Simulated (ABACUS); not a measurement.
Run report: Ir, geometry relaxation (part 1 of 3)

Ir (Fm-3m, 1 atom in the cell), computed with Kohn-Sham DFT of a periodic cell, PW91, PseudoDojo NC SR 0.4.1 PBE standard, no spin polarisation (ABACUS 3.10.1).

The structure derives from an entry of the Crystallography Open Database.

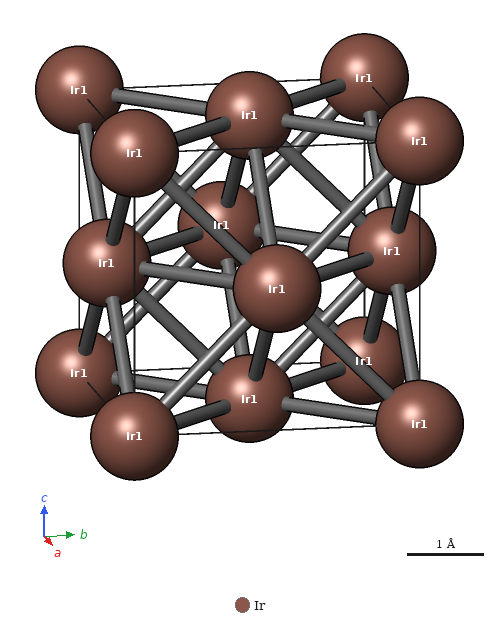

Figure 1. The starting structure (ball-and-stick view of the cell 4 times as large as that of the calculation, set on its symmetry axes, seen slightly off an axis; atoms are numbered from 1 in the order of the input). Near neighbours in the crystal (not all of them lie inside the picture): Ir has 12 Ir at 2.71 Å.

Summary

| quantity | value |
| --- | --- |
| outcome | converged |
| space group (tolerance 0.01 Å) | Fm-3m (225) |
| electrons treated | 17 |
| free energy | −3135.9416 eV |
| Fermi energy | 25.100 eV |
| gap on the k-point mesh | none (metallic) |
| pressure | −0.03 GPa |
| final volume | 14.52 Å³ |
| largest force (length of the vector) at the end | under 0.001 eV/Å |
| final cell | a = 2.738 Å, b = 2.738 Å, c = 2.738 Å, α = 60.00°, β = 60.00°, γ = 60.00° |
| hardware | 4 threads of Intel Xeon @ 2.50GHz (Skylake/Cascade Lake), 16 GiB of memory available, shared host |

Notes

Spin–orbit coupling is left out, which matters for Ir.

Input
```
INPUT_PARAMETERS
suffix              Ir
calculation         cell-relax
basis_type          pw
pseudo_dir          ./
symmetry            1
dft_functional      GGA_X_PW91+GGA_C_PW91
ecutwfc             68
pseudo_rcut         10
nspin               1
nbands              13
ks_solver           dav
smearing_method     fd
smearing_sigma      0.00367493
scf_thr             1e-08
scf_nmax            100
mixing_type         broyden
mixing_beta         0.7
cal_force           1
cal_stress          1
relax_nmax          60
force_thr_ev        0.01
relax_method        cg
out_stru            1
stress_thr          0.5
kpar                4
```

File STRU
```
ATOMIC_SPECIES
Ir 192.2170 Ir.upf

LATTICE_CONSTANT
5.1193956283

LATTICE_VECTORS
0.0000000000 0.7071067812 0.7071067812
0.7071067812 0.0000000000 0.7071067812
0.7071067812 0.7071067812 0.0000000000

ATOMIC_POSITIONS
Cartesian

Ir
0.0
1
0.0000000000 0.0000000000 0.0000000000 1 1 1
```

File KPT
```
K_POINTS
0
Gamma
10 10 10 0 0 0
```

Launch command:
```bash
OMP_NUM_THREADS=1 mpirun -np 4 abacus > log
```

Log
```
ABACUS v3.10.1

               Atomic-orbital Based Ab-initio Computation at UStc

 ------------------------------------------------------------------------------------

 READING GENERAL INFORMATION
                           global_out_dir = OUT.Ir/
                           global_in_card = INPUT
                               pseudo_dir = ./
                              orbital_dir =
                                    DSIZE = 4
                                    GSIZE = 1

 READING UNITCELL INFORMATION
                                    ntype = 1
                  lattice constant (Bohr) = 5.1194
              lattice constant (Angstrom) = 2.70907

 READING ATOM TYPE 1
                               atom label = Ir
                      L=0, number of zeta = 1
                      L=1, number of zeta = 1
                      L=2, number of zeta = 1
             number of atom for this type = 1

                        TOTAL ATOM NUMBER = 1
CARTESIAN COORDINATES ( UNIT =       5.119395628300 Bohr ).
    atom                   x                   y                   z     mag                  vx                  vy                  vz
tauc_Ir1            0.0000000000        0.0000000000        0.0000000000  0.0000        0.0000000000        0.0000000000        0.0000000000

                          Volume (Bohr^3) = 94.8727
                             Volume (A^3) = 14.0587

 Lattice vectors: (Cartesian coordinate: in unit of a_0)
                   +0           +0.707107           +0.707107
            +0.707107                  +0           +0.707107
            +0.707107           +0.707107                  +0
 Reciprocal vectors: (Cartesian coordinate: in unit of 2 pi/a_0)
            -0.707107           +0.707107           +0.707107
            +0.707107           -0.707107           +0.707107
            +0.707107           +0.707107           -0.707107
 The esolver type has been set to : ksdft_pw

                PAO radial cut off (Bohr) = 10

 Read in pseudopotential file is Ir.upf
                     pseudopotential type = NC
          exchange-correlation functional = PBE
                 nonlocal core correction = 1
                        valence electrons = 17
                                     lmax = 3
                           number of zeta = 4
                     number of projectors = 8
                           L of projector = 0
                           L of projector = 0
                           L of projector = 1
                           L of projector = 1
                           L of projector = 2
                           L of projector = 2
                           L of projector = 3
                           L of projector = 3
 XC functional updated to : GGA_X_PW91+GGA_C_PW91
          exchange-correlation functional = GGA_X_PW91+GGA_C_PW91
     initial pseudo atomic orbital number = 10

 SETUP THE ELECTRONS NUMBER
            electron number of element Ir = 17
      total electron number of element Ir = 17
            AUTOSET number of electrons:  = 17
                           occupied bands = 9
                                   NBANDS = 13
                                   NLOCAL = 9

%%%%%%%%%%%%%%%%%%%%%%%%%%%%%%%%%%%%%%%%%%%%%%%%%%%%%%%%%%%%%%%%%%%%%%%%%%%%%%%%%%%%%%%%%%%%%%%%%%%%%%%%%%
 Warning: the number of valence electrons in pseudopotential > 9 for Ir: [Xe] 4f14 5d7 6s2
 Pseudopotentials with additional electrons can yield (more) accurate outcomes, but may be less efficient.
 If you're confident that your chosen pseudopotential is appropriate, you can safely ignore this warning.
%%%%%%%%%%%%%%%%%%%%%%%%%%%%%%%%%%%%%%%%%%%%%%%%%%%%%%%%%%%%%%%%%%%%%%%%%%%%%%%%%%%%%%%%%%%%%%%%%%%%%%%%%%

 SETUP THE PLANE WAVE BASIS
 energy cutoff for charge/potential (unit:Ry) = 272
            fft grid for charge/potential = [ 27, 27, 27 ]
                        fft grid division = [ 1, 1, 1 ]
        big fft grid for charge/potential = [ 27, 27, 27 ]
                                     nbxx = 19683
                                     nrxx = 19683

 SETUP PLANE WAVES FOR CHARGE/POTENTIAL
                    number of plane waves = 7239
                         number of sticks = 499

 PARALLEL PW FOR CHARGE/POTENTIAL
     PROC   COLUMNS(POT)             PW
        1            499           7239
 --------------- sum -------------------
        1            499           7239
                            number of |g| = 123
                                  max |g| = 180
                                  min |g| = 0

----------- Double Check Mixing Parameters Begin ------------
mixing_type: broyden
mixing_beta: 0.7
mixing_gg0: 1
mixing_gg0_min: 0.1
mixing_ndim: 8
----------- Double Check Mixing Parameters End ------------

 LATTICE VECTORS: (CARTESIAN COORDINATE: IN UNIT OF A0)
                   +0           +0.707107           +0.707107
            +0.707107                  +0           +0.707107
            +0.707107           +0.707107                  +0
                       right hand lattice = 1
                                   NORM_A = 1
                                   NORM_B = 1
                                   NORM_C = 1
                           ALPHA (DEGREE) = 60
                           BETA  (DEGREE) = 60
                           GAMMA (DEGREE) = 60

 The lattice vectors have been changed (STRU_SIMPLE.cif)

(for optimal symmetric configuration:)
                             BRAVAIS TYPE = 3
                     BRAVAIS LATTICE NAME = 03. Cubic F (face-centered)
                                    ibrav = 3
                                    IBRAV = 3
                                  BRAVAIS = FACE CENTERED CUBIC
                       LATTICE CONSTANT A = 1.41421
Original cell was already a primitive cell.
                        ROTATION MATRICES = 48
              PURE POINT GROUP OPERATIONS = 48
                   SPACE GROUP OPERATIONS = 48
                              POINT GROUP = O_h
               POINT GROUP IN SPACE GROUP = O_h

 SETUP K-POINTS
                                    nspin = 1
                   Input type of k points = Monkhorst-Pack(Gamma)
                                   nkstot = 1000
                       right hand lattice = 1
(for reciprocal lattice: )
                             BRAVAIS TYPE = 2
                     BRAVAIS LATTICE NAME = 02. Cubic I (body-centered)
                                    ibrav = 2
                       right hand lattice = 1
(for k-lattice: )
                             BRAVAIS TYPE = 2
                     BRAVAIS LATTICE NAME = 02. Cubic I (body-centered)
                                    ibrav = 2
                       right hand lattice = 1
                        ROTATION MATRICES = 48
                               nkstot_ibz = 47
K-POINTS REDUCTION ACCORDING TO SYMMETRY
     IBZ    DIRECT_X    DIRECT_Y    DIRECT_Z  WEIGHT  ibz2bz
       1  0.00000000  0.00000000  0.00000000  0.0010       0
       2  0.10000000  0.10000000  0.10000000  0.0080       1
       3  0.20000000  0.20000000  0.20000000  0.0080       2
       4  0.30000000  0.30000000  0.30000000  0.0080       3
       5  0.40000000  0.40000000  0.40000000  0.0080       4
       6  0.50000000  0.50000000  0.50000000  0.0040       5
       7  0.10000000  0.10000000  0.00000000  0.0060      11
       8  0.20000000  0.20000000  0.10000000  0.0240      12
       9  0.30000000  0.30000000  0.20000000  0.0240      13
      10  0.40000000  0.40000000  0.30000000  0.0240      14
      11  0.50000000  0.50000000  0.40000000  0.0240      15
      12  0.50000000  0.40000000  0.40000000  0.0240      16
      13  0.40000000  0.30000000  0.30000000  0.0240      17
      14  0.30000000  0.20000000  0.20000000  0.0240      18
      15  0.10000000  0.10000000  0.20000000  0.0120      19
      16  0.20000000  0.20000000  0.00000000  0.0060      22
      17  0.30000000  0.30000000  0.10000000  0.0240      23
      18  0.40000000  0.40000000  0.20000000  0.0240      24
      19  0.50000000  0.50000000  0.30000000  0.0240      25
      20 -0.40000000  0.40000000  0.40000000  0.0240      26
      21  0.50000000  0.30000000  0.30000000  0.0240      27
      22  0.40000000  0.20000000  0.20000000  0.0120      28
      23  0.30000000  0.30000000  0.00000000  0.0060      33
      24  0.40000000  0.40000000  0.10000000  0.0240      34
      25  0.50000000  0.50000000  0.20000000  0.0240      35
      26 -0.30000000  0.40000000  0.40000000  0.0240      36
      27 -0.40000000  0.30000000  0.30000000  0.0120      37
      28  0.40000000  0.40000000  0.00000000  0.0060      44
      29  0.50000000  0.50000000  0.10000000  0.0240      45
      30 -0.20000000  0.40000000  0.40000000  0.0120      46
[... 17 further k points ...]

                               nkstot now = 47
[... K-POINTS DIRECT COORDINATES: 47 rows ...]

           k-point number in this process = 12
       minimum distributed K point number = 11
[... stars of the k points ...]

[... K-POINTS CARTESIAN COORDINATES: 12 rows ...]

[... K-POINTS DIRECT COORDINATES: 12 rows ...]

 SETUP PLANE WAVES FOR WAVE FUNCTIONS
     energy cutoff for wavefunc (unit:Ry) = 68
              fft grid for wave functions = [ 27, 27, 27 ]
                    number of plane waves = 1211
                         number of sticks = 151

 PARALLEL PW FOR WAVE FUNCTIONS
     PROC   COLUMNS(POT)             PW
        1            151           1211
 --------------- sum -------------------
        1            151           1211

 SETUP NONLOCAL PSEUDOPOTENTIALS IN PLANE WAVE BASIS
 Ir non-local projectors:
 projector 1 L=0
 projector 2 L=0
 projector 3 L=1
 projector 4 L=1
 projector 5 L=2
 projector 6 L=2
 projector 7 L=3
 projector 8 L=3
      TOTAL NUMBER OF NONLOCAL PROJECTORS = 32

 Init Non-Local PseudoPotential table :
 Init Non-Local-Pseudopotential done.

                                     npwx = 914

 Make real space PAO into reciprocal space.
       max mesh points in Pseudopotential = 1001
     dq(describe PAO in reciprocal space) = 0.01
                                    max q = 1657

 number of pseudo atomic orbitals for Ir is 4
WARNING: norm of atomic wavefunction # 4 of atomic type Ir is 0.999964, renormalized

 -------------------------------------------
 STEP OF RELAXATION : 1
 -------------------------------------------
                                 init_chg = atomic

 PW ALGORITHM --------------- ION=   1  ELEC=   1--------------------------------
 Notice: Threshold on eigenvalues was too large.
 hsover_error=0.17 > DRHO=0.0150212
 Origin diag ethr = 0.01
 New diag ethr = 8.83599e-05

 Density error is 0.0153163778432
                          Error Threshold = 8.83598703119e-05
----------------------------------------------------------
     Energy           Rydberg                 eV
----------------------------------------------------------
 E_KohnSham     -230.4822976978      -3135.8725368219
 E_Harris       -231.4518381220      -3149.0638110331
 E_Fermi        1.9505643987         26.5387901377
----------------------------------------------------------

 PW ALGORITHM --------------- ION=   1  ELEC=   2--------------------------------

 Density error is 0.00128659323055
                          Error Threshold = 9.00963402543e-05
----------------------------------------------------------
     Energy           Rydberg                 eV
----------------------------------------------------------
 E_KohnSham     -230.4858162168      -3135.9204087294
 E_Harris       -230.2154888964      -3132.2424168465
 E_Fermi        1.9139731220         26.0409402781
----------------------------------------------------------

 PW ALGORITHM --------------- ION=   1  ELEC=   3--------------------------------

 Density error is 6.09967042974e-05
                          Error Threshold = 7.56819547384e-06
----------------------------------------------------------
     Energy           Rydberg                 eV
```
